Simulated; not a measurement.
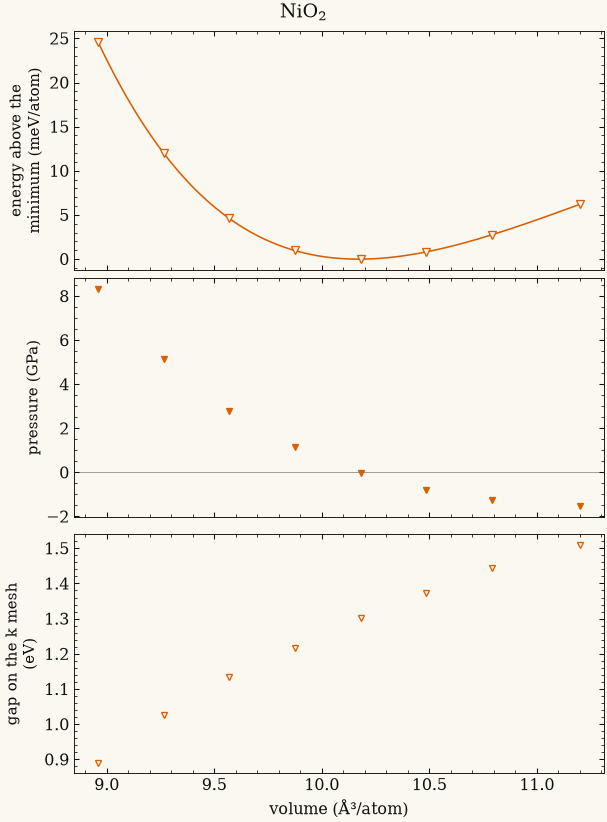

The figure shows the energy above the minimum, pressure and gap on the k mesh against volume for NiO₂, space group P-3m1 (No. 164).

Cell as given: a = 2.808 Å, b = 2.808 Å, c = 4.474 Å, α = 90.00°, β = 90.00°, γ = 120.00°; 3 atoms.

Computed with an electronic-structure code: third-order Birch-Murnaghan fit to density functional energies at scaled volumes of the given relaxed cell, shape and atoms relaxed at each volume (as far as symmetry leaves them free); energies count from the fitted minimum; plane waves with PAW datasets, Γ-centred k mesh. Level: PBE with D3(BJ), no spin polarisation. Hubbard U_eff: Ni d 6.2 eV.

wave cutoff 420 eV; k mesh 12×12×6; occupations Gaussian; smearing width 0.02 eV.

How stiff is the solid, and where is its volume at rest?

A third-order Birch–Murnaghan fit gives V0 = 10.17 Å³/atom, B0 = 31.5 GPa.

What does the pressure do across the range?

It falls from 8.33 GPa at volume 8.959 Å³/atom to −1.54 GPa at 11.199 Å³/atom, and changes sign near 10.18 Å³/atom.

Note: pressure derivative unusual; run without spin, though Ni often carries a moment.

The computed values:

```tsv
volume (Å³/atom)	energy above the minimum (meV/atom)	pressure (GPa)	gap on the k mesh (eV)
8.959	24.6	8.33	0.891
9.265	12.0	5.15	1.026
9.570	4.6	2.79	1.135
9.876	1.0	1.14	1.217
10.181	0.0	-0.01	1.301
10.486	0.8	-0.79	1.373
10.792	2.7	-1.24	1.443
11.199	6.2	-1.54	1.509
```

Wall time of the runs with 3 atoms in the input, where recorded: PBE+U+D3(BJ) fixed-volume relaxation (7 runs), 39 to 42 s each; PBE+U+D3(BJ) cell relaxation, 54 s. They ran on one thread of Intel Xeon Platinum 8259CL (Skylake/Cascade Lake). The times give a sense of scale, and aren't a controlled comparison. The hosts were shared with other jobs. The program was a development build.
